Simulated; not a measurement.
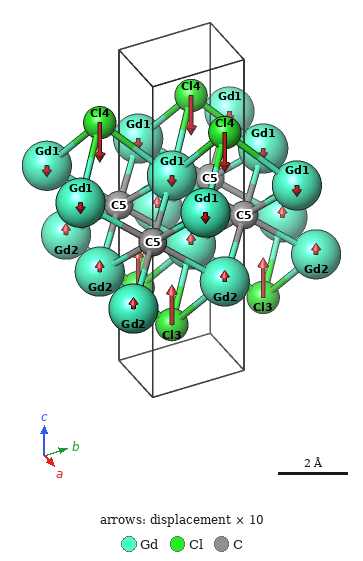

A relaxation of crystalline Gd2CCl2 (set up in P-3m1). The starting structure is drawn; red arrows show the displacements (the part carried along by the change of the cell is left out), 10 times their true length.

Style: ball-and-stick. Shown: the cell of the calculation, slightly off an axis.

The run lets cell and atoms move.

Level of theory: Kohn-Sham DFT of a periodic cell, PBEsol, built-in PAW.

Input
```yaml
crystal:
  lattice:
    - [3.7633, 0.0, 0.0]
    - [-1.88165, 3.2591134021, 0.0]
    - [0.0, 0.0, 9.4593]
  atoms:
    - { symbol: Gd, position: [0.6666666667, 0.3333333333, 0.64525], spin: 7.0 }
    - { symbol: Gd, position: [0.3333333333, 0.6666666667, 0.35475], spin: 7.0 }
    - { symbol: Cl, position: [0.6666666667, 0.3333333333, 0.1657] }
    - { symbol: Cl, position: [0.3333333333, 0.6666666667, 0.8343] }
    - { symbol: C, position: [0.0, 0.0, 0.5] }
hamiltonian:
  xc: pbesol
  pseudopotentials: { kind: paw }
magnetization:
  spin_polarized: true
kpoints:
  mp_grid: { grid: [8, 8, 3] }
scf:
  occupations: { method: fermi_dirac, width: 0.05 }
output:
  forces: true
  stress: true
  eigenvalues: true
relax:
  f_tol: 0.01
  max_steps: 40
  cell: { stress_tol: 0.05 }
```

Run as
```bash
dft run input.yaml --threads 2 --pin off --max-ram 5632MiB --backend cpu --events-out ev --progress --plain --runs-dir out
```

> Atoms of which element are displaced furthest, and by how much?

Chlorine: up to 0.12 Å, against 0.04 Å for gadolinium.

> Describe the change and its energy.

The largest moves relative to the cell, 0.12 Å, are those of Cl3 and Cl4. Cl3 goes along +c. By element the largest moves are Cl 0.12 Å, Gd 0.04 Å. C stays in place. Cell: a = b 3.763 → 3.720 Å (−1.2 %), c 9.459 → 9.622 Å (+1.7 %). Volume −0.6 %. Among the contacts that change: Gd1–Cl4 2.814 → 2.759 Å, Gd1–Gd2 3.503 → 3.469 Å, Gd1–C5 2.571 → 2.543 Å. The space group stays P-3m1 (No. 164). The energy falls by 11.6 meV per atom in 6 accepted moves (8 points after the start). The largest force component goes from 0.47 to 0.0019 eV/Å. Pressure: −3.03 GPa at the start and 0.00 GPa at the end. The line search rejected the trial step at point 1 of the run, counted from 0. At 1 point the geometry stayed and the basis and grid were re-selected for the new cell (energy shift of less than 0.05 meV per atom at most each time). At step 1 the optimiser overshot: the energy rose above the start, and later steps came back. Cost: 120 s on 2 threads of AMD EPYC 7R43 64-Core Processor (Zen 3), with other jobs on the host, peak memory 0.57 GiB.

Limits of the set-up: without a dispersion correction the spacing of layers or molecules that only dispersion holds together is unreliable.
